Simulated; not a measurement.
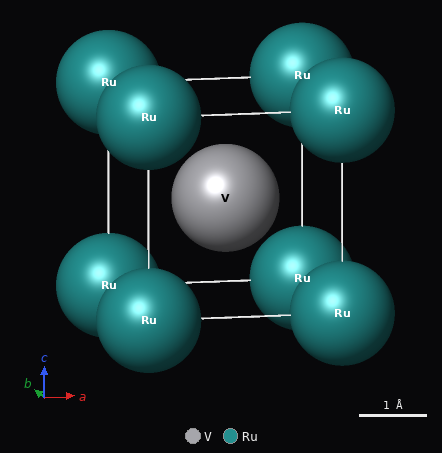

Drawn in the spheres-only manner and seen slightly off an axis. The frame is the conventional unit cell; atoms at its boundary are shown with their periodic copies.

The cell is given by a = 2.960 Å, b = 2.960 Å, c = 3.090 Å, α = 90.00°, β = 90.00°, γ = 90.00°.

Formula?

Answer. VRu. The cell holds 1 V, 1 Ru, counting shared atoms by their share.

Identify the space group.

Answer. P4/mmm (No. 123), with V on 1d and Ru on 1a.

The cell started as a structure as deposited in the Crystallography Open Database. Earlier steps of the study may have refined or changed the cell and positions. It was set up as input for a calculation with the program.

The PBE single point behind this (2 atoms in its input) lasted 0.42 s of wall time on one thread (processor not recorded). The program was a development build.
